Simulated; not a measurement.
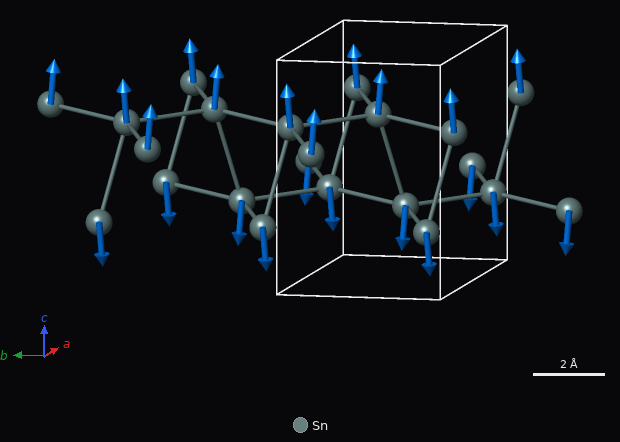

A relaxation of solid Sn (a generated structure, set up in Cmme). The starting structure is drawn; blue arrows show the displacements (the part carried along by the change of the cell is left out), 5 times their true length.

A ball-and-stick model of the cell of the calculation, repeated 1 × 2 × 1 with one cell outlined, seen from a free direction.

Case: C → Sn on all its sites, cell and atoms relaxed.

The calculation used an electronic-structure code, DFT r2SCAN, scalar-relativistic, plane waves, PAW. (plane-wave cutoff 500 eV; k-point mesh 10 × 10 × 6; occupations gaussian; smearing width 0.1 eV; no spin polarisation; cell and atoms relaxed; force threshold 0.01 eV/Å; at most 60 steps)

Question: What happened in the run?

Answer: The largest moves relative to the cell, 0.26 Å, are those of Sn atoms. The drawn cell changes as follows: a = b 4.661 → 4.698 Å (+0.8 %), c 6.877 → 5.774 Å (−16.0 %), γ 107.3° → 104.2°; the volume changes by −13.4 %. Some distances before and after: Sn–Sn 4.162 → 3.005 Å, Sn–Sn 2.904 → 3.005 Å, Sn–Sn 2.952 → 3.005 Å, Sn–Sn 2.858 → 2.871 Å. New near contacts form, among them: Sn–Sn (4.16 → 3.01 Å). Among the angles between lasting bonds that change: Sn–Sn–Sn 144.1° → 147.7°. The space group (tolerance 0.01 Å) goes from Cmme (No. 67) to I4/mmm (No. 139). The energy falls by 124 meV per atom in 6 accepted moves (8 points after the start). Largest force component: 0.09 eV/Å at the start, 0.0016 eV/Å at the end. The pressure goes from −0.25 to 0.00 GPa. The line search rejected the trial step at point 4 of the run, counted from 0. At 1 point the geometry stayed and the basis and grid were re-selected for the new cell (energy shift of less than 0.05 meV per atom at most each time).

Cost: the r2SCAN cell relaxation behind this (4 atoms in its input) needed 9.1 min of wall time on one thread of Arm Neoverse V2, with a peak memory of 1.1 GiB. Command: `dft run input.yaml --threads 1 --pin off --max-ram 2560MiB --backend cpu --events-out ev --progress --plain --runs-dir out`. The host was shared with other jobs. The program was a development build.
